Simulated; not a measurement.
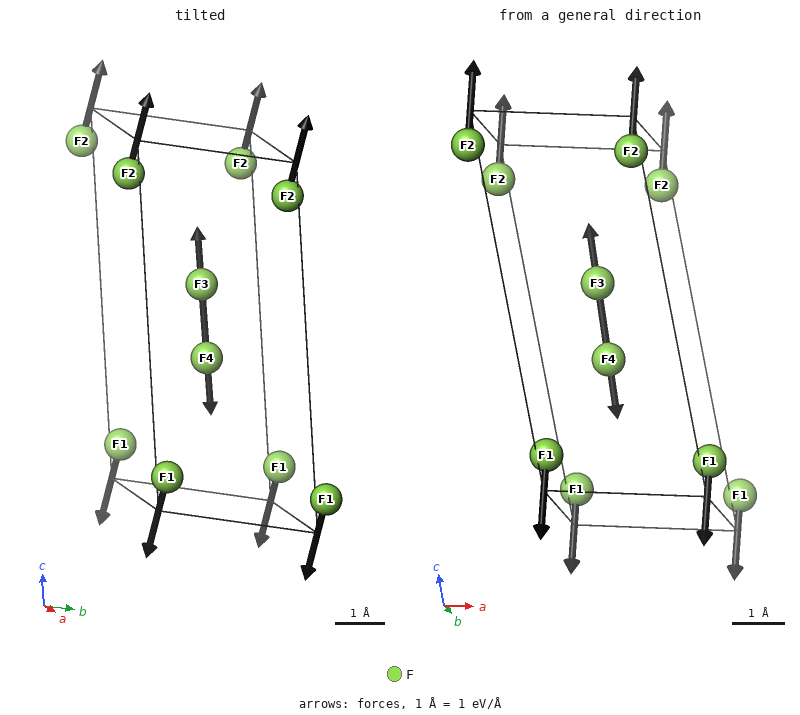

We look at a spheres-only model of the crystal slightly off an axis and from a general direction. The lines enclose the simulation cell; boundary atoms appear with their images. The arrows are the computed forces on the atoms.

System: F. Theory: DFT PBE, scalar-relativistic, plane waves, PAW. Numerical settings: a 420 eV plane-wave basis, k-points on a 10×10×4 grid, Gaussian smearing of 0.02 eV, no spin polarisation.

**Is this an equilibrium geometry?**

No. The atoms still feel forces of up to about 2.4 eV/Å, far above a usual threshold of 0.01 to 0.03 eV/Å.

**Identify the atom with the maximum force.**

F3 and F4, about 2.4 eV/Å.

Provenance: a measured structure from the Crystallography Open Database. The cell was then strained or its atoms displaced on purpose. It went into a calculation with the program.

Time and hardware: the PBE single point behind this (4 atoms in its input) needed 23 s (wall time) on one thread (processor not recorded). The program was a development build.
